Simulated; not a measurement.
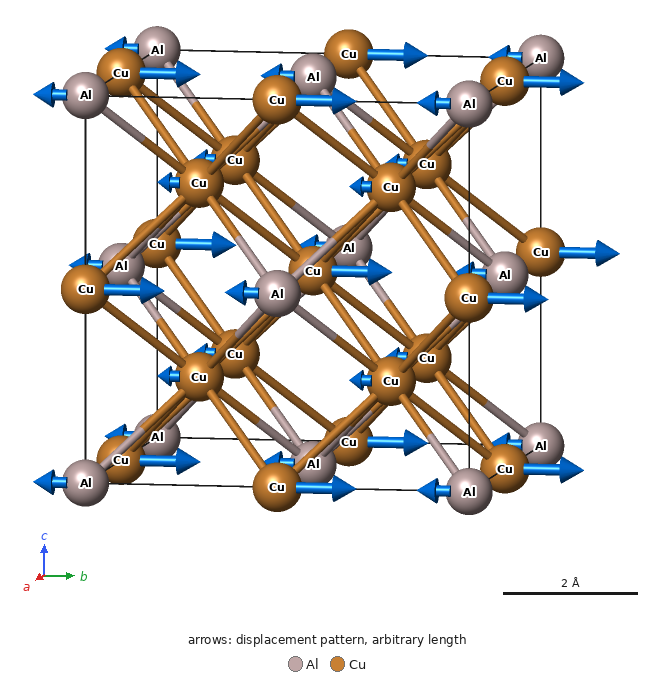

One vibrational mode of solid AlCu3 at the zone centre. The blue arrows give the relative displacements of the atoms. Style: ball-and-stick. Shown: the conventional cell (4 times the calculation's cell), slightly off an axis. Lengths and directions refer to the drawn axes.

Computed with DFT PBE, scalar-relativistic, plane waves, PAW. Settings: plane-wave cutoff 420 eV; k-point mesh 12 × 12 × 12; occupations fermi dirac; smearing width 0.15 eV; no spin polarisation.

The frequencies depend somewhat on the k-mesh and the smearing.

Give the symmetry, activity and frequency of this mode.

Answer. This is the T₁u mode (triply degenerate; one member of the set is drawn) at 5.44 THz, optical level 2 of 3, counted from below, infrared-active by symmetry. The Cu (4b) sublattice moves against the Al and Cu (8c) sublattices, along b; the kinetic energy is shared as Cu 90 %, Al 10 %. In this calculation the crystal has no gap, so free carriers would screen its infrared response.

A run of the PBE phonon calculation behind this took 2 min of wall time on one thread of Intel Xeon at 2.7 GHz, with a peak memory of 1.2 GiB. Launch command: `dft run input.yaml --threads 1 --pin off --max-ram 3072MiB --backend cpu --events-out ev --progress --plain --runs-dir out`. The host was shared with other jobs. The program was a development build.
